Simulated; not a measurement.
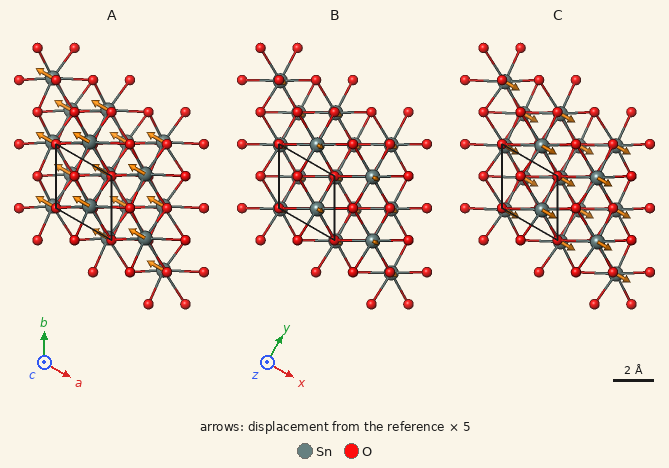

A scan of crystalline SnO$_{2}$ (R-3m) along one coordinate. Style: ball-and-stick. Shown: the conventional cell (3 times the calculation's cell), repeated 2 × 2 × 1 with one cell outlined, along the c axis. Orange arrows: displacements from the reference. Lengths and directions refer to the drawn axes.

Method: DFT LDA, scalar-relativistic, plane waves, PAW. Settings: plane-wave cutoff 420 eV; k-point mesh 12 × 12 × 12; occupations gaussian; smearing width 0.05 eV; no spin polarisation. Energies (free energies at the smearing named) are counted from the cell as listed in its source, which wasn't relaxed.

Which coordinate changes from frame to frame?

The whole Sn sublattice is shifted rigidly, along Cartesian [1 0 0], all else fixed. In the frames the displacement is −0.20 Å (A), 0.075 Å (B), 0.175 Å (C). Their energies are 248.0 meV/cell, 33.3 meV/cell, 187.6 meV/cell.

Limits of the set-up: without a dispersion correction the spacing of layers or molecules that only dispersion holds together is unreliable.

Timing: 9 of the runs behind this (LDA single point; inputs of 3 atoms) took 22 to 55 s of wall time each (median 37 s), on one thread of AMD EPYC (Zen 3) or Intel Xeon at 2.5 GHz (Skylake/Cascade Lake). The hosts were shared, and the program was a development build.
